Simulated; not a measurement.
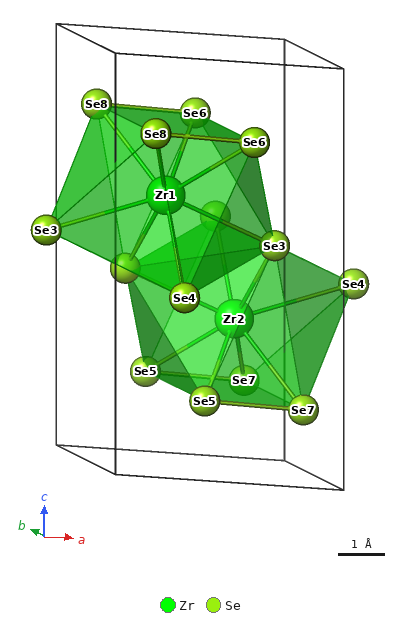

Figure 1. The structure as given in the input (polyhedral view of the cell of the calculation, seen slightly off an axis; polyhedra are completed across the faces of the cell; atoms are numbered from 1 in the order of the input).

## Two runs on ZrSe3

System: ZrSe3 (8 atoms in the cell).
Method of run 1: DFT PBE+D3(BJ), scalar-relativistic, plane waves, PAW, no spin polarisation.

The structure derives from an entry of the Crystallography Open Database. Text and figures count atoms from 1; the logs count them from 0 in places.

### Input, run 1
```yaml
crystal:
  lattice:
    - [5.4109, 0.0, 0.0]
    - [0.0, 3.7488, 0.0]
    - [-1.2294209091, 0.0, 9.3636349901]
  atoms:
    - { symbol: Zr, position: [0.285, 0.25, 0.656] }
    - { symbol: Zr, position: [0.715, 0.75, 0.344] }
    - { symbol: Se, position: [0.762, 0.25, 0.554] }
    - { symbol: Se, position: [0.238, 0.75, 0.446] }
    - { symbol: Se, position: [0.456, 0.25, 0.174] }
    - { symbol: Se, position: [0.544, 0.75, 0.826] }
    - { symbol: Se, position: [0.888, 0.25, 0.169] }
    - { symbol: Se, position: [0.112, 0.75, 0.831] }
basis:
  ecutwfc: 420
kpoints:
  mp_grid: { grid: [4, 6, 2] }
hamiltonian:
  xc: pbe
  dispersion: d3bj
scf:
  occupations: { method: gaussian, width: 0.1 }
output:
  forces: true
  stress: true
  eigenvalues: true
```

Launched with:
```bash
dft run input.yaml --threads 2 --pin off --max-ram 5120MiB --backend cpu --events-out ev --progress --plain --runs-dir out
```

Hardware: 2 threads of Arm Neoverse V1, 24 GiB of memory available, shared host.

### Output, shortened to warnings, some set-up lines, iterations and results (run 1)
```
Basis set: ecut = 420 eV, 3689 PW (Γ), exchange–correlation on 80×54×128 points (8 copies of the dense FFT grid, shifted against one another)
Symmetry: 4 space group operations
k-points: 24 of 48
Initial density: superposition of atomic densities (neutral atoms: chi_scale 0, normalization atom), corrected by the library's trained network
[...]
SCF iter   1: F=—  HF=-41193.805804 eV  |F-HF|=—  |Δ(HF+E_count)|=         —  Δρ=3.94e-3  dr2=6.53e-2  ethr=1.77e-3  ⟨swp⟩=5.8  Hψ=6298  notcnv=0
SCF iter   2: F=—  HF=-41193.802736 eV  |F-HF|=—  |Δ(HF+E_count)|=   3.07e-3  Δρ=2.05e-3  dr2=6.04e-3  ethr=5.44e-5  ⟨swp⟩=1.4  Hψ=2011  notcnv=0
SCF iter   3: F=—  HF=-41193.804913 eV  |F-HF|=—  |Δ(HF+E_count)|=   2.18e-3  Δρ=8.39e-4  dr2=1.04e-3  ethr=5.03e-6  ⟨swp⟩=2.0  Hψ=2049  notcnv=0
SCF iter   4: F=—  HF=-41193.805524 eV  |F-HF|=—  |Δ(HF+E_count)|=   6.11e-4  Δρ=1.75e-4  dr2=6.60e-5  ethr=8.71e-7  ⟨swp⟩=2.0  Hψ=2097  notcnv=0
SCF iter   5: F=—  HF=-41193.805548 eV  |F-HF|=—  |Δ(HF+E_count)|=   2.41e-5  Δρ=5.12e-5  dr2=5.82e-6  ethr=5.50e-8  ⟨swp⟩=2.0  Hψ=3034  notcnv=0
SCF iter   6: F=—  HF=-41193.805550 eV  |F-HF|=—  |Δ(HF+E_count)|=   1.91e-6  Δρ=2.18e-5  dr2=1.09e-6  ethr=4.85e-9  ⟨swp⟩=2.0  Hψ=3026  notcnv=0
SCF iter   7: F=—  HF=-41193.805551 eV  |F-HF|=—  |Δ(HF+E_count)|=   8.45e-7  Δρ=6.52e-6  dr2=1.26e-7  ethr=9.06e-10  ⟨swp⟩=2.0  Hψ=2529  notcnv=0
SCF iter   8: F=-41193.805551 eV  HF=-41193.805551 eV  |F-HF|=9.20e-9  |Δ(HF+E_count)|=   8.10e-8  Δρ=2.89e-6  dr2=2.73e-8  ethr=8.33e-11  ⟨swp⟩=7.3  Hψ=6528  notcnv=0
SCF 1 converged in 8 iterations: F = -41193.805551 eV  dr2 = 2.73e-8
SCF converged after 8 iterations
Free energy (F): -41193.805551 eV
Harris-Foulkes:  -41193.805551 eV  (|F-HF|=9.20e-9)
Internal energy: -41193.805417 eV  (E = F + TS)
E sigma→0 (E₀):  -41193.805484 eV
Entropy (-TS):   -0.000134 eV (-0.017 meV/atom)
Fermi energy:    9.768300 eV
--- Per-component energies (eV) ---
  E_band       = -2454.277721
  E_kinetic    = 1381.616556
  E_local      = -16412.369740  (includes V_loc(G=0)·N_el)
  E_nonlocal   = -3416.266076
  E_hartree    = 7907.421525
  E_xc         = -952.762353
  E_vxc        = -976.481665  (∫ρ·V_xc dr)
  E_paw        = -17374.799530  (= ΣΔE_a)
  E_vpaw       = 1154.383426  (= ΣTr[D̂ρ^β])
  E_aug_tail   = -0.003538  (compensation charges beyond the density's cutoff)
  E_ewald      = -12323.410640
  E_disp       = -3.231620  (pairwise vdW)
  E_smearing   = -0.000134  (= −TS)
  E_closure    = 0.000000  (closes the sum)
  Σ components = -41193.805551   (vs F -41193.805551, Δ=0.00e0)
--- Forces (eV/Å), atoms counted from 1 ---
  atom   1  Zr     0.00135768    -0.00000000     0.06294481
  atom   2  Zr    -0.00135768     0.00000000    -0.06294481
  atom   3  Se     0.03080048    -0.00000000     0.22273660
  atom   4  Se    -0.03080048     0.00000000    -0.22273660
  atom   5  Se    -0.36862400     0.00000000    -0.05859093
  atom   6  Se     0.36862400    -0.00000000     0.05859093
  atom   7  Se     0.37636423     0.00000000    -0.08805856
  atom   8  Se    -0.37636423    -0.00000000     0.08805856
  max |Σ_I F_I| component: 0.00e0 eV/Å
--- Stress (GPa, compression-positive) ---
        0.859682      -0.000000      -0.032170
       -0.000000      -0.241018      -0.000000
       -0.032170      -0.000000       0.262414
  P = ⅓ Tr σ = 0.2937 GPa (2.937 kbar)
```

Run 2 used a changed input.

### The two runs side by side

| quantity | run 1 | run 2 |
| --- | --- | --- |
| outcome | converged | converged |
| free energy per atom (eV) | −5149.2257 | −5149.2286 |
| gap on the mesh (eV) | 0.38 | 0.37 |
| pressure (GPa) | 0.29 | 0.24 |
| largest force (eV/Å) | 0.387 | 0.429 |
| SCF iterations | 8 | 8 |
| irreducible k-points | 24 | 108 |
| plane waves at Γ | 3689 | 3689 |
| wall time (shared host) | 8.7 s | 51 s |

What was changed in the input?

The change (lines with − go, lines with + come):
```diff
-  mp_grid: { grid: [4, 6, 2] }
+  mp_grid: { grid: [8, 10, 4] }
+  populations: true
```

The free energy of run 2 is 2.9 meV per atom lower, which measures how much it depends on this numerical setting. The largest force goes from 0.387 to 0.429 eV/Å. The number of SCF iterations is the same. The irreducible k-points go from 24 to 108. On the same kind of shared host run 2 took about 5.9 times as long.

### Output, shortened to warnings, some set-up lines, iterations and results (run 2)
```
Basis set: ecut = 420 eV, 3689 PW (Γ), exchange–correlation on 80×54×128 points (8 copies of the dense FFT grid, shifted against one another)
Symmetry: 4 space group operations
k-points: 108 of 320
Initial density: superposition of atomic densities (neutral atoms: chi_scale 0, normalization atom), corrected by the library's trained network
[...]
SCF iter   1: F=—  HF=-41193.829153 eV  |F-HF|=—  |Δ(HF+E_count)|=         —  Δρ=3.87e-3  dr2=6.60e-2  ethr=1.77e-3  ⟨swp⟩=5.6  Hψ=28028  notcnv=0
SCF iter   2: F=—  HF=-41193.825983 eV  |F-HF|=—  |Δ(HF+E_count)|=   3.17e-3  Δρ=2.01e-3  dr2=5.76e-3  ethr=5.50e-5  ⟨swp⟩=1.3  Hψ=9016  notcnv=0
SCF iter   3: F=—  HF=-41193.828165 eV  |F-HF|=—  |Δ(HF+E_count)|=   2.18e-3  Δρ=8.55e-4  dr2=1.05e-3  ethr=4.80e-6  ⟨swp⟩=2.0  Hψ=9127  notcnv=0
SCF iter   4: F=—  HF=-41193.828819 eV  |F-HF|=—  |Δ(HF+E_count)|=   6.53e-4  Δρ=1.73e-4  dr2=6.32e-5  ethr=8.72e-7  ⟨swp⟩=2.0  Hψ=9417  notcnv=0
SCF iter   5: F=—  HF=-41193.828845 eV  |F-HF|=—  |Δ(HF+E_count)|=   2.59e-5  Δρ=5.09e-5  dr2=5.76e-6  ethr=5.26e-8  ⟨swp⟩=2.0  Hψ=13682  notcnv=0
SCF iter   6: F=—  HF=-41193.828847 eV  |F-HF|=—  |Δ(HF+E_count)|=   1.97e-6  Δρ=2.17e-5  dr2=1.09e-6  ethr=4.80e-9  ⟨swp⟩=2.0  Hψ=13561  notcnv=0
SCF iter   7: F=—  HF=-41193.828847 eV  |F-HF|=—  |Δ(HF+E_count)|=   8.51e-7  Δρ=6.35e-6  dr2=1.21e-7  ethr=9.04e-10  ⟨swp⟩=2.0  Hψ=11359  notcnv=0
SCF iter   8: F=-41193.828848 eV  HF=-41193.828848 eV  |F-HF|=6.92e-9  |Δ(HF+E_count)|=   7.42e-8  Δρ=2.88e-6  dr2=2.66e-8  ethr=8.33e-11  ⟨swp⟩=8.2  Hψ=32881  notcnv=0
SCF 1 converged in 8 iterations: F = -41193.828848 eV  dr2 = 2.66e-8
SCF converged after 8 iterations
Free energy (F): -41193.828848 eV
Harris-Foulkes:  -41193.828848 eV  (|F-HF|=6.92e-9)
Internal energy: -41193.828792 eV  (E = F + TS)
E sigma→0 (E₀):  -41193.828820 eV
Entropy (-TS):   -0.000056 eV (-0.007 meV/atom)
Fermi energy:    9.774344 eV
--- Per-component energies (eV) ---
  E_band       = -2454.660454
  E_kinetic    = 1381.506095
  E_local      = -16411.990512  (includes V_loc(G=0)·N_el)
  E_nonlocal   = -3416.219061
  E_hartree    = 7907.078091
  E_xc         = -952.729278
  E_vxc        = -976.440203  (∫ρ·V_xc dr)
  E_paw        = -17374.828330  (= ΣΔE_a)
  E_vpaw       = 1154.330051  (= ΣTr[D̂ρ^β])
  E_aug_tail   = -0.003538  (compensation charges beyond the density's cutoff)
  E_ewald      = -12323.410640
  E_disp       = -3.231620  (pairwise vdW)
  E_smearing   = -0.000056  (= −TS)
  E_closure    = 0.000000  (closes the sum)
  Σ components = -41193.828848   (vs F -41193.828848, Δ=0.00e0)
--- Forces (eV/Å), atoms counted from 1 ---
  atom   1  Zr     0.00386626    -0.00000000     0.04244200
  atom   2  Zr    -0.00386626     0.00000000    -0.04244200
  atom   3  Se     0.03030758    -0.00000000     0.21790127
  atom   4  Se    -0.03030758     0.00000000    -0.21790127
  atom   5  Se    -0.40427496     0.00000000    -0.07659281
  atom   6  Se     0.40427496    -0.00000000     0.07659281
  atom   7  Se     0.41427261     0.00000000    -0.10964567
  atom   8  Se    -0.41427261    -0.00000000     0.10964567
  max |Σ_I F_I| component: 5.55e-17 eV/Å
--- Stress (GPa, compression-positive) ---
        0.600521      -0.000000      -0.039818
       -0.000000      -0.306453      -0.000000
       -0.039818      -0.000000       0.416988
  P = ⅓ Tr σ = 0.2370 GPa (2.370 kbar)
--- Löwdin populations: 8 sites ---
  site symbol       q [e]
     0     Zr     11.3655
     1     Zr     11.3655
     2     Se     16.3179
     3     Se     16.3179
     4     Se     16.0706
     5     Se     16.0706
     6     Se     16.0749
     7     Se     16.0749
  spilling = 0.002852 (of n_electrons = 120.000000)
```
